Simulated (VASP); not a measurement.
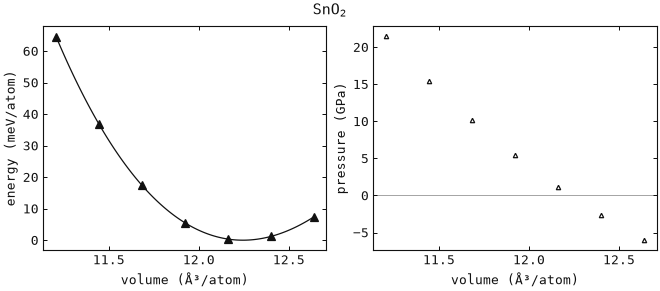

Energy and pressure against volume for SnO₂, space group P4_2/mnm (No. 136).

A third-order Birch–Murnaghan fit gives V0 = 12.24 Å³/atom, B0 = 198 GPa and B′ = 4.8. The energy is 64.61 meV/atom at volume 11.21 Å³/atom and 7.33 meV/atom at 12.64 Å³/atom; the lowest computed point is at volume 12.16 Å³/atom (0.36 meV/atom), and no other minimum shows. The pressure falls from 21.44 GPa at volume 11.21 Å³/atom to −6.03 GPa at 12.64 Å³/atom, and changes sign near 12.23 Å³/atom.

Calculation (VASP 6.6.1): plane-wave DFT, no spin polarisation; energies at scaled volumes of the given cell, shape and fractions fixed, counted from the fit's minimum, third-order Birch-Murnaghan fit. Level: PBEsol.

k mesh 6×6×8; occupations Fermi–Dirac; smearing width 0.05 eV; potentials VASP PAW PBE potentials, recommended; wave cutoff 520 eV.

Cell as given: a = 4.738 Å, b = 4.738 Å, c = 3.187 Å, α = 90.00°, β = 90.00°, γ = 90.00°; 6 atoms.

Limits of the calculation: the atomic fractions, and in a volume scan the shape, are frozen while scaling, which makes layered, chain and framework solids too stiff.

Input file:
```
PREC = Accurate
ENCUT = 520
EDIFF = 1E-7
ISMEAR = -1
SIGMA = 0.05
LREAL = F
LASPH = T
NELM = 100
ALGO = Normal
ISIF = 2
LWAVE = F
LCHARG = F
GGA = PS
NBANDS = 35
KPAR = 2
```

Command:
```bash
cat potpaw_PBE.64/Sn_d/POTCAR potpaw_PBE.64/O/POTCAR > POTCAR
mpirun -np 2 vasp_std > vasp.out
```

Wall times with 6 atoms in the input: PBEsol single point, 19 s; PBEsol equation of state (7 runs), 19 s to 2.2 min each. They ran on 2 MPI ranks of Intel Xeon 6975P-C (Granite Rapids). This isn't a like-for-like benchmark. The hosts were shared with other jobs.
